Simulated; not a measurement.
System: CsCl.

Input

```
crystal:
  lattice:
    - [4.28792, 0.0, 0.0]
    - [0.0, 4.28792, 0.0]
    - [0.0, 0.0, 3.95808]
  atoms:
    - { symbol: Cs, position: [0.0, 0.0, 0.0] }
    - { symbol: Cl, position: [0.5, 0.5, 0.5] }
basis:
  ecutwfc: 500
kpoints:
  mp_grid: { grid: [6, 6, 6] }
hamiltonian:
  xc: r2scan
scf:
  occupations: { method: gaussian, width: 0.05 }
output:
  forces: true
  stress: true
  eigenvalues: true
  write_density: true
  write_potential: true
  elf: true
  volumetric_format: npy
```

Command:

```sh
dft run input.yaml --threads 1 --pin off --max-ram 2560MiB --backend cpu --events-out ev --progress --plain --runs-dir out
```

Below, planes, directions and counts refer to the conventional cell (a = 4.29 Å, b = 4.29 Å, c = 3.96 Å, α = 90.00°, β = 90.00°, γ = 90.00°).

Space group P4/mmm; changed on purpose from its base cell (strain +0.040 along x and y, -0.040 along z, atoms carried along).

All numbers below come from an electronic-structure code, DFT r2SCAN, scalar-relativistic, plane waves, PAW.

> Predict the valence pseudo-density and electron localisation function between the atoms.

Cs–Cl (3.62 Å): ρ at the midpoint is about 0.06 e/Å³; the ELF is about 0.05 at the midpoint: an ionic contact with no shared pair.

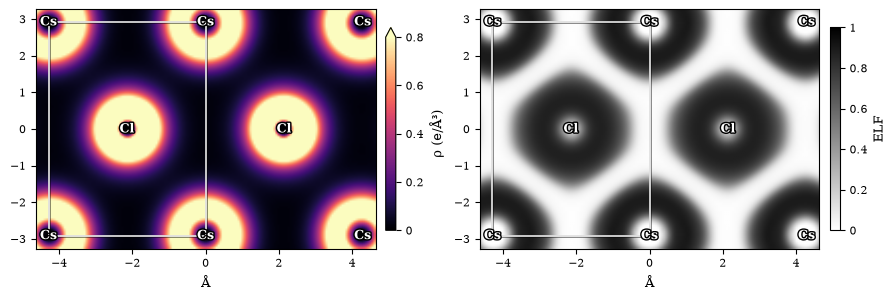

Computed valence pseudo-density and electron localisation function on the (011̄) plane of the conventional cell, in this order. 

The density is the valence pseudo-density of a PAW calculation; it isn't the true density close to the nuclei.

The r2SCAN single point behind this (2 atoms in its input) needed 8.1 s of wall time on one thread of Arm Neoverse V1, with a peak memory of 0.47 GiB. The host was shared, so the time is rough. The program was a development build.
